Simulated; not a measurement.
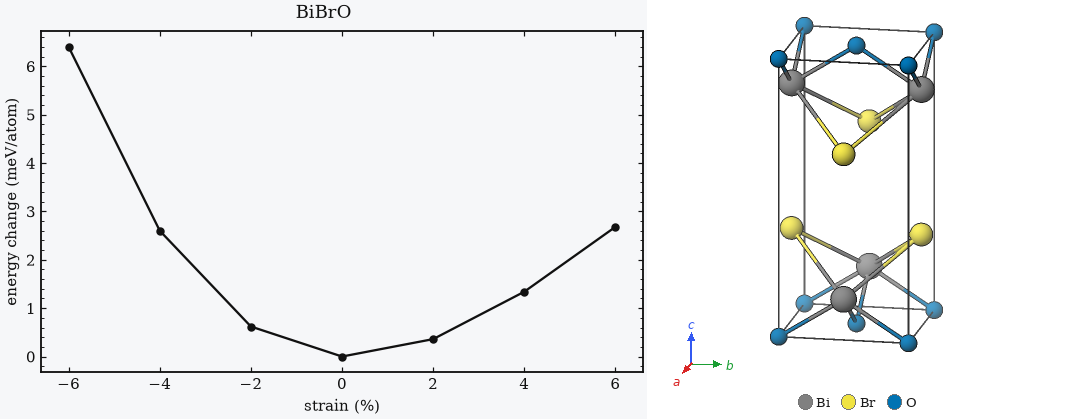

Calculation: energy, stress and cell of a relaxed crystal along a series of strains, atoms and what the cell freedom names relaxed within the symmetry; plane waves with PAW datasets, Γ-centred k mesh; energies extrapolated to zero smearing. Level: r2SCAN, no spin polarisation.

wave cutoff 500 eV; k mesh 6×6×4; occupations Gaussian; smearing width 0.02 eV; strain kind stretch along c with a and b held; cell freedom cell held, only c stretched.

Cell as given: a = 3.926 Å, b = 3.926 Å, c = 8.526 Å, α = 90.00°, β = 90.00°, γ = 90.00°; 6 atoms.

Energy change against strain for BiBrO, space group P4/nmm (No. 129). The cell is drawn beside the plot.

The energy rises on both sides of the starting structure, which is therefore the lowest of these points. The energy change is 6.40 meV/atom at strain −6 % and 2.68 meV/atom at 6 %; the lowest computed point is at strain 0 % (0.00 meV/atom).

One of the inputs:
```
crystal:
  lattice:
    - [3.9257398753, 0.0, 0.0]
    - [0.0, 3.9257398753, 0.0]
    - [0.0, 0.0, 8.5261073699]
  atoms:
    - { symbol: Bi, position: [0.0, 0.5, 0.14623335] }
    - { symbol: Bi, position: [0.5, 0.0, 0.85376665] }
    - { symbol: Br, position: [0.0, 0.5, 0.6682767976] }
    - { symbol: Br, position: [0.5, 0.0, 0.3317232024] }
    - { symbol: O, position: [0.0, 0.0, 0.0] }
    - { symbol: O, position: [0.5, 0.5, 0.0] }
basis:
  ecutwfc: 500
kpoints:
  mp_grid: { grid: [6, 6, 4] }
hamiltonian:
  xc: r2scan
scf:
  occupations: { method: gaussian, width: 0.02 }
output:
  forces: true
  stress: true
  eigenvalues: true
```

Run as:
```bash
dft run input.yaml --threads 1 --pin off --max-ram 2560MiB --backend cpu --events-out ev --progress --plain --runs-dir out
```

Wall-clock times with 6 atoms in the input: r2SCAN single point, 15 s; r2SCAN relaxation (6 runs), 62 to 91 s each. They ran on one thread of Arm Neoverse V2. Each time covers all that its run computed. The hosts were shared, so the times are rough. The program was a development build.
